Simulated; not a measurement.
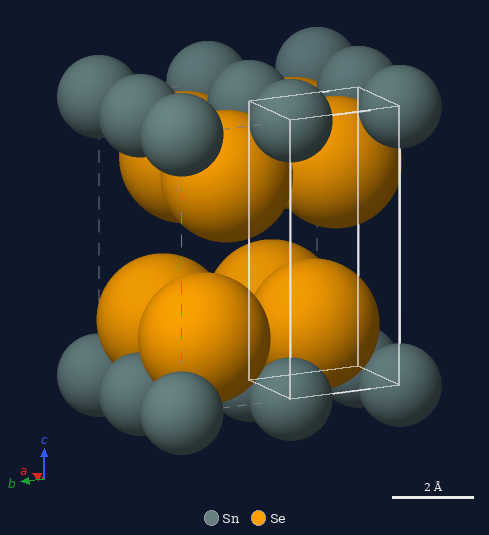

The image is a space-filling drawing of a crystal, viewed from a general direction. Solid lines give the conventional unit cell, repeated here 2×2×1 times.

- The stoichiometry is SnSe₂.
- The space group is P-3m1 (No. 164); the lattice is primitive hexagonal.
- This arrangement goes by the name cadmium iodide (CdI₂, 1T) type.
- In the cell are 1 Sn, 2 Se, which makes 1 formula unit.
- Each Sn has six Se in an octahedral arrangement at about 2.7 Å. Se is linked to three Sn in a trigonal pyramidal arrangement at about 2.7 Å.

Origin of the cell: a structure as deposited in the Crystallography Open Database. Earlier steps of the study, as a rule a relaxation of our own, may have changed the cell and positions, so they can lie some per cent off the listed ones. It went into a calculation with the program.

Time and hardware: a run of the r2SCAN single point behind this (3 atoms in its input) took 83 s of wall time on one thread of Arm Neoverse V2, with a peak memory of 0.76 GiB. The host was shared with other jobs. The program was a development build.
